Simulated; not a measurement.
Consider Ti.

```xyz
2
Lattice="3.2820 0.0000 0.0000 0.0000 3.2820 0.0000 0.0000 0.0000 3.2820" Properties=species:S:1:pos:R:3 pbc="T T T"
Ti    0.0000    0.0000    0.0000
Ti    1.6410    1.6410    1.6410
```

Space group Im-3m; computed pressure about −3 GPa in this cell.

Theory: Kohn-Sham DFT of a periodic cell, r2SCAN0, built-in PAW.

> What can the converged valence pseudo-density and electron localisation function tell about the bonding?

Ti–Ti (2.84 Å): ρ is about 0.18 e/Å³ halfway; the ELF is about 0.15 at the midpoint (no shared electron pair shows on this line).

> Does the calculation give a band gap?

It has no gap at the Fermi level at this level of theory.

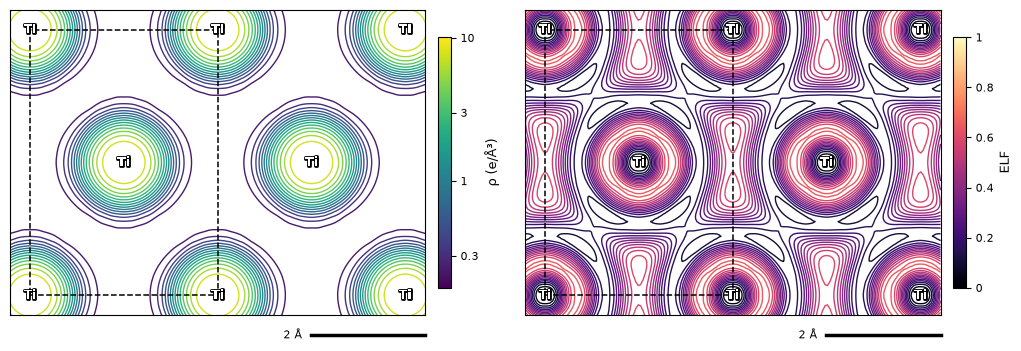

Computed valence pseudo-density and electron localisation function on the (110) plane of the conventional cell, in this order. 

The density is the valence pseudo-density of a PAW calculation; it isn't the true density close to the nuclei.

Run time: the r2SCAN0 single point behind this took 16 s on 2 threads of Intel Xeon at 2.7 GHz, with a peak memory of 0.7 GiB. The host was shared with other jobs. The program was a development build.
